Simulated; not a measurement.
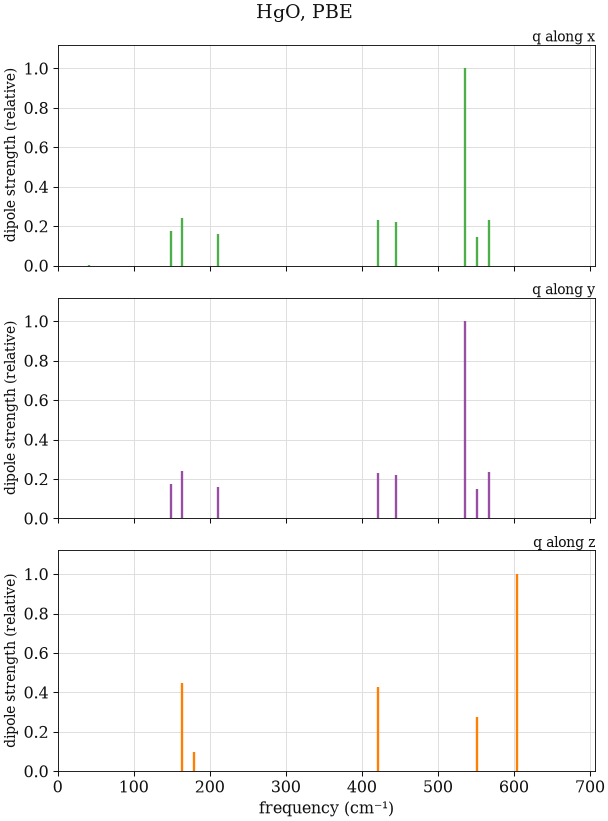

The picture above shows the polar optical modes, transverse and longitudinal, for each direction of approach to the zone centre for HgO, space group P3_121 (No. 152). Each panel is scaled to its strongest line.

Starting cell:
```cif
data_structure
_symmetry_space_group_name_H-M 'P 1'
_symmetry_Int_Tables_number 1
_cell_length_a 3.5451
_cell_length_b 3.5451
_cell_length_c 8.6712
_cell_angle_alpha 90.000
_cell_angle_beta 90.000
_cell_angle_gamma 120.000
_cell_volume 94.38
loop_
_atom_site_label
_atom_site_type_symbol
_atom_site_fract_x
_atom_site_fract_y
_atom_site_fract_z
_atom_site_occupancy
Hg1 Hg 0.25448 0.25448 0.50000 1
Hg2 Hg 0.00000 0.74552 0.16667 1
Hg3 Hg 0.74552 0.00000 0.83333 1
O1 O 0.52282 0.52282 0.00000 1
O2 O 0.00000 0.47718 0.66667 1
O3 O 0.47718 0.00000 0.33333 1
```

Method: optical phonons of an insulator on the approach to the zone centre along x, y and z with the field of polar modes, imaginary frequencies are negative; plane waves with PAW datasets. Level: PBE, no spin polarisation.

| setting | value |
| --- | --- |
| wave cutoff | 420 eV |
| k mesh | 9×9×4 |
| occupations | fixed |
| pressure | 6 GPa |

### Where do the polar lines stronger than 2 % of the strongest lie for each direction?

Along x the polar lines lie at 148.9, 163.1, 211.1, 421.4, 445.3, 535.7, 551.6, 566.8 cm⁻¹; along y the polar lines lie at 148.9, 163.1, 211.1, 421.4, 445.3, 535.7, 551.6, 566.8 cm⁻¹; along z the polar lines lie at 163.1, 179.9, 421.4, 551.6, 604.3 cm⁻¹.

Keep in mind: odd k mesh can miss points on the zone edge.

Timing: the PBE phonon run behind this needed 6.4 min (wall time) on 2 threads (processor not recorded). The program was a development build.
